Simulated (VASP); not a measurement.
# Efg calculation, with input and output: NaZnF$_{3}$ (part 3 of 3)

The same run, continued: NaZnF$_{3}$ (20 atoms in the cell); Kohn-Sham DFT of a periodic cell, PBE, VASP PAW PBE potentials, recommended, no spin polarisation (VASP 6.6.1); cutoff 520 eV, 4×3×4 k-mesh, fermi-dirac of 0.02 eV. The structure derives from a Materials Project entry.

Geometry of the input (Å; fractional positions):
```
5.5833  0.0000  0.0000
0.0000  7.7017  0.0000
0.0000  0.0000  5.3505
Na 0.9375  0.7500  0.0189
Na 0.5625  0.2500  0.5189
Na 0.4375  0.7500  0.4811
Na 0.0625  0.2500  0.9811
Zn 0.0000  0.5000  0.5000
Zn 0.5000  0.5000  0.0000
Zn 0.5000  0.0000  0.0000
Zn 0.0000  0.0000  0.5000
F  0.3014  0.4419  0.6941
F  0.1986  0.5581  0.1941
F  0.8014  0.0581  0.8059
F  0.6986  0.9419  0.3059
F  0.6986  0.5581  0.3059
F  0.8014  0.4419  0.8059
F  0.1986  0.9419  0.1941
F  0.3014  0.0581  0.6941
F  0.4593  0.2500  0.1114
F  0.0407  0.7500  0.6114
F  0.9593  0.2500  0.3886
F  0.5407  0.7500  0.8886
```

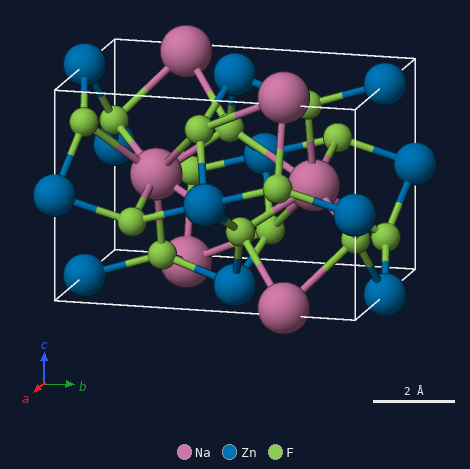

Figure 1. The input geometry (ball-and-stick view of the cell of the calculation, seen slightly off an axis). An atom can appear more than once, as a periodic image.

### Parts of OUTCAR, continued
```
     84       7.6887      0.00000
     85       9.0159      0.00000
     86       9.5016      0.00000
     87       9.6969      0.00000
     88       9.9363      0.00000
     89      10.0940      0.00000
     90      10.5531      0.00000
     91      10.5766      0.00000
     92      11.3093      0.00000

 [... the levels of 12 k-points are left out ...]

 k-point    18 :       0.5000    0.3333    0.5000
  band No.  band energies     occupation
      1     -22.1431      2.00000
      2     -22.1431      2.00000
      3     -22.0188      2.00000
      4     -22.0188      2.00000
      5     -21.8136      2.00000
      6     -21.8136      2.00000
      7     -21.8023      2.00000
      8     -21.8023      2.00000
      9     -21.6715      2.00000
     10     -21.6715      2.00000
     11     -21.6087      2.00000
     12     -21.6087      2.00000
     13     -20.8993      2.00000
     14     -20.8993      2.00000
     15     -20.8962      2.00000
     16     -20.8962      2.00000
     17     -20.8620      2.00000
     18     -20.8620      2.00000
     19     -20.8181      2.00000
     20     -20.8181      2.00000
     21     -20.7012      2.00000
     22     -20.7012      2.00000
     23     -20.7007      2.00000
     24     -20.7007      2.00000
     25      -6.0714      2.00000
     26      -6.0714      2.00000
     27      -5.9858      2.00000
     28      -5.9858      2.00000
     29      -5.5706      2.00000
     30      -5.5706      2.00000
     31      -5.0815      2.00000
     32      -5.0815      2.00000
     33      -5.0115      2.00000
     34      -5.0115      2.00000
     35      -4.6863      2.00000
     36      -4.6863      2.00000
     37      -4.4679      2.00000
     38      -4.4679      2.00000
     39      -4.4651      2.00000
     40      -4.4651      2.00000
     41      -4.2948      2.00000
     42      -4.2948      2.00000
     43      -4.2641      2.00000
     44      -4.2641      2.00000
     45      -3.9869      2.00000
     46      -3.9869      2.00000
     47      -3.8720      2.00000
     48      -3.8720      2.00000
     49      -3.5752      2.00000
     50      -3.5752      2.00000
     51      -3.5011      2.00000
     52      -3.5011      2.00000
     53      -3.2886      2.00000
     54      -3.2886      2.00000
     55      -3.2358      2.00000
     56      -3.2358      2.00000
     57      -3.1395      2.00000
     58      -3.1395      2.00000
     59      -2.9023      2.00000
     60      -2.9023      2.00000
     61      -2.7785      2.00000
     62      -2.7785      2.00000
     63      -2.5669      2.00000
     64      -2.5669      2.00000
     65      -2.4500      2.00000
     66      -2.4500      2.00000
     67      -2.4366      2.00000
     68      -2.4366      2.00000
     69      -2.1911      2.00000
     70      -2.1911      2.00000
     71      -2.1298      2.00000
     72      -2.1298      2.00000
     73      -2.0173      2.00000
     74      -2.0173      2.00000
     75      -1.8056      2.00000
     76      -1.8056      2.00000
     77      -1.2598      2.00000
     78      -1.2598      2.00000
     79      -0.8734      2.00000
     80      -0.8734      2.00000
     81       6.3320      0.00000
     82       6.3320      0.00000
     83       7.1367      0.00000
     84       7.1367      0.00000
     85       8.1610      0.00000
     86       8.1610      0.00000
     87       8.7114      0.00000
     88       8.7114      0.00000
     89      10.1039      0.00000
     90      10.1039      0.00000
     91      11.0325      0.00000
     92      11.0331      0.00000
 [bands above 92 left out]

------------------------ aborting loop because EDIFF is reached ----------------------------------------

  FORCE on cell =-STRESS in cart. coord.  units (eV):
  Direction    XX          YY          ZZ          XY          YZ          ZX
  --------------------------------------------------------------------------------------
  -------------------------------------------------------------------------------------
  Total        8.4655864      8.5403802      8.5001326      0.0000000      0.0000000      0.0000000
  in kB       58.9517489     59.4725894     59.1923180      0.0000000      0.0000000      0.0000000
  external PRESSURE =      59.2055521 kB  Pullay stress =       0.0000000 kB

 VOLUME and BASIS-vectors are now :
 -----------------------------------------------------------------------------
  energy-cutoff  :      520.00
  volume of cell :      230.08
      direct lattice vectors                 reciprocal lattice vectors
     5.583259600  0.000000000  0.000000000     0.179106843  0.000000000  0.000000000
     0.000000000  7.701715720  0.000000000     0.000000000  0.129841199  0.000000000
     0.000000000  0.000000000  5.350515570     0.000000000  0.000000000  0.186897877

 POSITION                                       TOTAL-FORCE (eV/Angst)
 -----------------------------------------------------------------------------------
      5.23456      5.77629      0.10103         0.004441     -0.000000     -0.016634
      3.14033      1.92543      2.77629        -0.004441     -0.000000     -0.016634
      2.44293      5.77629      2.57423         0.004441     -0.000000      0.016634
      0.34870      1.92543      5.24948        -0.004441     -0.000000      0.016634
      0.00000      3.85086      2.67526         0.000000     -0.000000      0.000000
      2.79163      3.85086      0.00000         0.000000     -0.000000      0.000000
      2.79163      0.00000      0.00000         0.000000     -0.000000      0.000000
      0.00000      0.00000      2.67526         0.000000     -0.000000      0.000000
      1.68281      3.40335      3.71387         0.033850     -0.054123     -0.062143
      1.10882      4.29836      1.03861        -0.033850      0.054123     -0.062143
      4.47444      0.44751      4.31190         0.033850      0.054123      0.062143
      3.90045      7.25421      1.63665        -0.033850     -0.054123      0.062143
      3.90045      4.29836      1.63665        -0.033850      0.054123      0.062143
      4.47444      3.40335      4.31190         0.033850     -0.054123      0.062143
      1.10882      7.25421      1.03861        -0.033850     -0.054123     -0.062143
      1.68281      0.44751      3.71387         0.033850      0.054123     -0.062143
      2.56430      1.92543      0.59589        -0.023748     -0.000000      0.104190
      0.22733      5.77629      3.27114         0.023748     -0.000000      0.104190
      5.35593      1.92543      2.07937        -0.023748     -0.000000     -0.104190
      3.01896      5.77629      4.75463         0.023748     -0.000000     -0.104190
 -----------------------------------------------------------------------------------
    total drift:                                0.000000     -0.000000      0.000000

  FREE ENERGIE OF THE ION-ELECTRON SYSTEM (eV)
  ---------------------------------------------------
  free  energy   TOTEN  =       -81.1178898289 eV

  energy  without entropy=      -81.1178898289  energy(sigma->0) =      -81.11788983

 Electric field gradients (V/A^2)
---------------------------------------------------------------------
 ion       V_xx      V_yy      V_zz      V_xy      V_xz      V_yz
---------------------------------------------------------------------
   1      -3.927     5.277    -1.350     0.000    -4.189     0.000
   2      -3.927     5.277    -1.350    -0.000     4.189    -0.000
   3      -3.927     5.277    -1.350     0.000     4.189     0.000
   4      -3.927     5.277    -1.350    -0.000    -4.189    -0.000
   5      -0.600     0.365     0.235    -5.329    -1.139     1.149
   6      -0.600     0.365     0.235    -5.329     1.139    -1.149
   7      -0.600     0.365     0.235     5.329     1.139     1.149
   8      -0.600     0.365     0.235     5.329    -1.139    -1.149
   9      25.839   -44.638    18.799    -3.366    63.743     3.147
  10      25.839   -44.638    18.799    -3.366   -63.743    -3.147
  11      25.839   -44.638    18.799     3.366   -63.743     3.147
  12      25.839   -44.638    18.799     3.366    63.743    -3.147
  13      25.839   -44.638    18.799    -3.366    63.743     3.147
  14      25.839   -44.638    18.799    -3.366   -63.743    -3.147
  15      25.839   -44.638    18.799     3.366   -63.743     3.147
  16      25.839   -44.638    18.799     3.366    63.743    -3.147
  17     -51.087    84.780   -33.693    -0.000    -1.390     0.000
  18     -51.087    84.780   -33.693    -0.000     1.390    -0.000
  19     -51.087    84.780   -33.693     0.000     1.390    -0.000
  20     -51.087    84.780   -33.693     0.000    -1.390    -0.000
---------------------------------------------------------------------

 Electric field gradients after diagonalization (V/A^2)
 (convention: |V_zz| > |V_xx| > |V_yy|)
----------------------------------------------------------------------
 ion       V_xx      V_yy      V_zz     asymmetry (V_yy - V_xx)/ V_zz
----------------------------------------------------------------------
   1       5.277     1.744    -7.021       0.503
   2       5.277     1.744    -7.021       0.503
   3       5.277     1.744    -7.021       0.503
   4       5.277     1.744    -7.021       0.503
   5      -5.469    -0.241     5.711       0.915
   6      -5.469    -0.241     5.711       0.915
   7      -5.469    -0.241     5.711       0.915
   8      -5.469    -0.241     5.711       0.915
   9     -47.937   -38.223    86.160       0.113
  10     -47.937   -38.223    86.160       0.113
  11     -47.937   -38.223    86.160       0.113
  12     -47.937   -38.223    86.160       0.113
  13     -47.937   -38.223    86.160       0.113
  14     -47.937   -38.223    86.160       0.113
  15     -47.937   -38.223    86.160       0.113
  16     -47.937   -38.223    86.160       0.113
  17     -51.197   -33.583    84.780       0.208
  18     -51.197   -33.583    84.780       0.208
  19     -51.197   -33.583    84.780       0.208
  20     -51.197   -33.583    84.780       0.208
----------------------------------------------------------------------

           NMR quadrupolar parameters

 Cq : quadrupolar parameter    Cq=e*Q*V_zz/h
 eta: asymmetry parameters     (V_yy - V_xx)/ V_zz
 Q  : nuclear electric quadrupole moment in mb (millibarn)
----------------------------------------------------------------------
 ion       Cq(MHz)       eta       Q (mb)
----------------------------------------------------------------------
   1      -0.017       0.503       1.000
   2      -0.017       0.503       1.000
   3      -0.017       0.503       1.000
   4      -0.017       0.503       1.000
   5       0.014       0.915       1.000
   6       0.014       0.915       1.000
   7       0.014       0.915       1.000
   8       0.014       0.915       1.000
   9       0.208       0.113       1.000
  10       0.208       0.113       1.000
  11       0.208       0.113       1.000
  12       0.208       0.113       1.000
  13       0.208       0.113       1.000
  14       0.208       0.113       1.000
  15       0.208       0.113       1.000
  16       0.208       0.113       1.000
  17       0.205       0.208       1.000
  18       0.205       0.208       1.000
  19       0.205       0.208       1.000
  20       0.205       0.208       1.000
----------------------------------------------------------------------
```

### CONTCAR
```
NaZnF3
   1.00000000000000
     5.5832595999999999    0.0000000000000000    0.0000000000000000
     0.0000000000000000    7.7017157200000002    0.0000000000000000
     0.0000000000000000    0.0000000000000000    5.3505155699999998
  Na              Zn              F
     4     4    12
Direct
     0.9375446900000028    0.7500000000000000    0.0188828100000009
     0.5624553099999972    0.2500000000000000    0.5188828100000009
     0.4375446900000028    0.7500000000000000    0.4811171899999991
     0.0624553099999972    0.2500000000000000    0.9811171899999991
     0.0000000000000000    0.5000000000000000    0.5000000000000000
     0.5000000000000000    0.5000000000000000    0.0000000000000000
     0.5000000000000000    0.0000000000000000    0.0000000000000000
     0.0000000000000000    0.0000000000000000    0.5000000000000000
     0.3014020500000001    0.4418952700000034    0.6941144099999974
     0.1985979499999999    0.5581047299999966    0.1941144099999974
     0.8014020500000001    0.0581047299999966    0.8058855900000026
     0.6985979499999999    0.9418952700000034    0.3058855900000026
     0.6985979499999999    0.5581047299999966    0.3058855900000026
     0.8014020500000001    0.4418952700000034    0.8058855900000026
     0.1985979499999999    0.9418952700000034    0.1941144099999974
     0.3014020500000001    0.0581047299999966    0.6941144099999974
     0.4592835600000029    0.2500000000000000    0.1113698999999997
     0.0407164399999971    0.7500000000000000    0.6113698999999997
     0.9592835600000029    0.2500000000000000    0.3886301000000003
     0.5407164399999971    0.7500000000000000    0.8886301000000003

  0.00000000E+00  0.00000000E+00  0.00000000E+00
  0.00000000E+00  0.00000000E+00  0.00000000E+00
  0.00000000E+00  0.00000000E+00  0.00000000E+00
  0.00000000E+00  0.00000000E+00  0.00000000E+00
  0.00000000E+00  0.00000000E+00  0.00000000E+00
  0.00000000E+00  0.00000000E+00  0.00000000E+00
  0.00000000E+00  0.00000000E+00  0.00000000E+00
  0.00000000E+00  0.00000000E+00  0.00000000E+00
  0.00000000E+00  0.00000000E+00  0.00000000E+00
  0.00000000E+00  0.00000000E+00  0.00000000E+00
  0.00000000E+00  0.00000000E+00  0.00000000E+00
  0.00000000E+00  0.00000000E+00  0.00000000E+00
  0.00000000E+00  0.00000000E+00  0.00000000E+00
  0.00000000E+00  0.00000000E+00  0.00000000E+00
  0.00000000E+00  0.00000000E+00  0.00000000E+00
  0.00000000E+00  0.00000000E+00  0.00000000E+00
  0.00000000E+00  0.00000000E+00  0.00000000E+00
  0.00000000E+00  0.00000000E+00  0.00000000E+00
  0.00000000E+00  0.00000000E+00  0.00000000E+00
  0.00000000E+00  0.00000000E+00  0.00000000E+00
```

### Results in brief

| quantity | value |
| --- | --- |
| outcome | converged |
| space group (tolerance 0.01 Å) | Pnma (62) |
| electrons treated | 160 |
| free energy | −81.1179 eV |
| gap on the k-point mesh | 3.88 eV |
| pressure | 5.92 GPa |
| largest force (length of the vector) | 0.107 eV/Å |
| hardware | 1 thread of Intel Xeon (Sapphire Rapids), 64 GiB of memory available, shared host |
| wall time | 8.1 min |
| peak memory | 0.45 GiB |

### Remarks

The cell is under a pressure of 5.9 GPa at this level, so it is not at its volume of zero pressure.
